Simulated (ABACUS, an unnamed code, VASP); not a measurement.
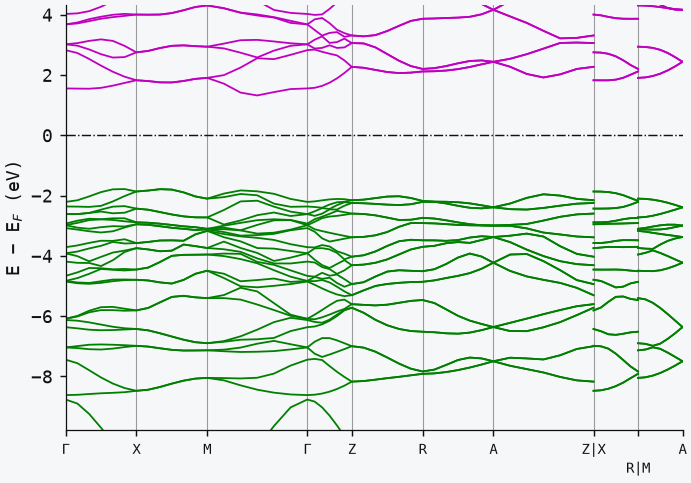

Band structure. Energies are counted from the Fermi level. The path has few k points, so lines between them are rough.

### Which of these calculations gave it?
A. TeO₂, space group P4_12_12 (No. 92), 12 atoms in the cell (a = 4.796 Å, c = 7.626 Å (tetragonal axes)); r2SCAN
B. hcp Re, space group P6_3/mmc (No. 194), 2 atoms in the cell (a = 2.761 Å, c = 4.458 Å (hexagonal axes)); PBE
C. diamond-type Si, space group Fd-3m (No. 227), 2 atoms in the primitive cell (cubic a = 5.469 Å); PBE0

A. The material is gapped. The gap along this path is 3.10 eV and indirect, from the valence-band top between Γ and X to the conduction-band bottom between M and Γ; the smallest direct gap is 3.18 eV, between M and Γ. At X the top valence band lies only 0.08 eV lower. The top valence band spans 0.6 eV and the lowest conduction band 1.1 eV. The direct gaps are 4.42 eV at Z, 4.83 eV at A and 3.76 eV at Γ. A primitive tetragonal lattice: the path Γ–X–M–Γ–Z–R–A–Z|X–R|M–A runs through the special points of its Brillouin zone.

Method: r2SCAN, SG15 ONCV 1.2 PBE, no spin polarisation, no spin-orbit coupling, 1320 eV cutoff, Fermi-Dirac smearing of 0.05 eV (ABACUS).

The density is read from an earlier self-consistent run, whose mesh may be coarse. The potentials were made for another functional. Spin-orbit coupling is left out, which matters for Te. LDA, GGA and most meta-GGA functionals understate gaps.

Wall-clock times: PBE band structure in the unnamed code (2 atoms), 73 s on one thread of Intel Xeon at 2.5 GHz (Skylake/Cascade Lake). Each time covers all that its run computed. The hosts were shared, so the times are rough. One program was a development build of the unnamed code.
